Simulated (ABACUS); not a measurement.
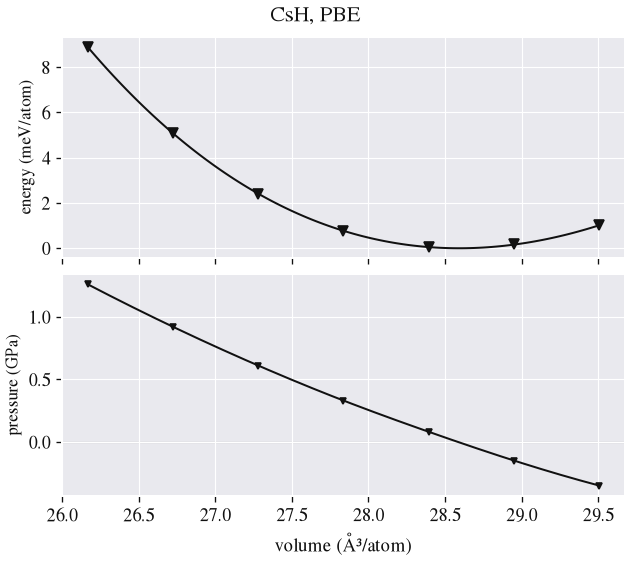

Plotted: energy and pressure against volume for CsH, space group Pm-3m (No. 221).

Cell as given: a = 3.818 Å, b = 3.818 Å, c = 3.818 Å, α = 90.00°, β = 90.00°, γ = 90.00°; 2 atoms.

Calculation (ABACUS 3.10.1): DFT in plane waves or numerical atomic orbitals with pseudopotentials, no spin polarisation; energies at scaled volumes of the given cell, shape and fractions fixed, counted from the fit's minimum, third-order Birch-Murnaghan fit. Level: PBE.

- k mesh: 7×7×7
- occupations: Fermi–Dirac
- smearing width: 0.05 eV
- potentials: PseudoDojo NC SR 0.4.1 PBE standard
- wave cutoff: 993.2 eV
- density cutoff: 3973 eV
- program settings: basis pw

Tabulate the plotted points.

```
volume (Å³/atom)  energy (meV/atom)  pressure (GPa)
           26.17               8.87            1.26
           26.72               5.07            0.92
           27.28               2.40            0.61
           27.84               0.77            0.33
           28.39               0.05            0.08
           28.95               0.16           -0.15
           29.51               1.02           -0.35
```

Time and hardware: 8 timed runs behind this (PBE equation of state; inputs of 2 atoms) took 2.3 to 17 s of wall time each (median 2.4 s), on 4 MPI ranks of Intel Xeon 6975P-C (Granite Rapids). Launch command: `OMP_NUM_THREADS=1 mpirun -np 4 abacus > log`. The hosts were shared, so the times are rough.
